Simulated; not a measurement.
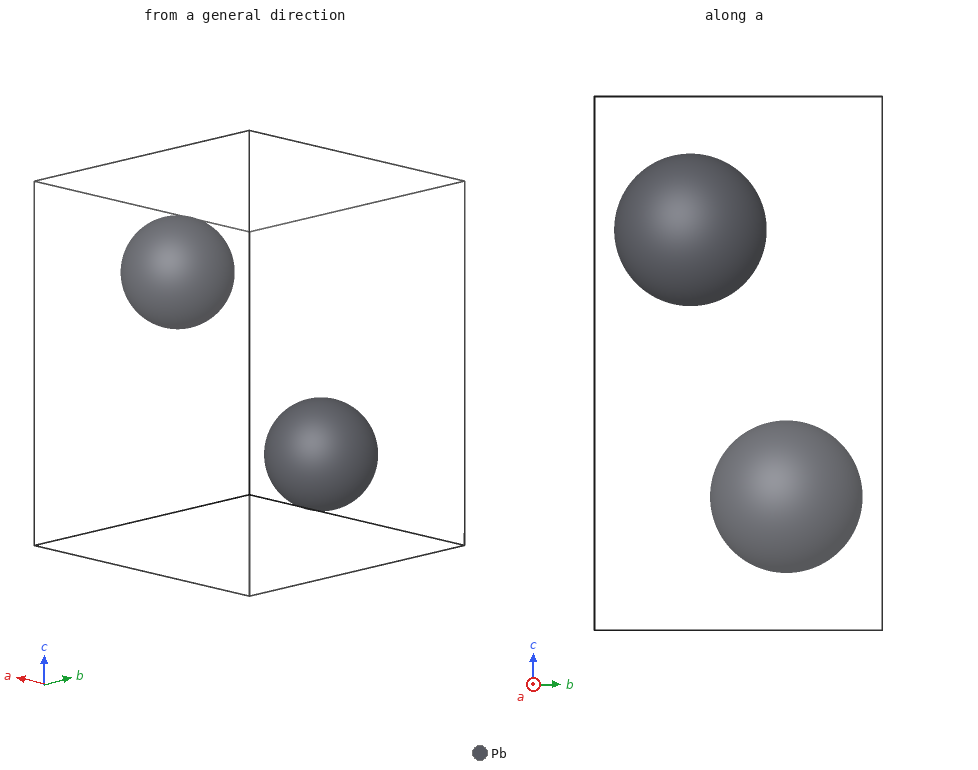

Spheres-only representation of a periodic structure, projected from a general direction and along the a axis. One conventional unit cell is framed, with atoms on its boundary repeated.

Cell parameters: a = 3.43 Å, b = 3.43 Å, c = 5.51 Å, α = 90.00°, β = 90.00°, γ = 120.00°.

> Determine the atoms per cell.

2 (lead), counting shared atoms by their share.

> State the space group and its number.

P6_3/mmc (No. 194), with Pb on 2c.

> Which prototype does it follow?

Hexagonal close-packed (Mg type).

The structure was taken from a structure as deposited in the Crystallography Open Database. The cell was then strained or its atoms displaced on purpose. The program was used for an electronic-structure calculation on it.

At this level of theory the cell isn't at rest (compressed, at 5 GPa), so its distances can differ from those at equilibrium, the more so the softer the solid.

Cost: the run behind this (2 atoms in its input) took 19 s of wall time on one thread of Arm Neoverse V1, with a peak memory of 0.56 GiB. The host was shared, and the program was a development build.
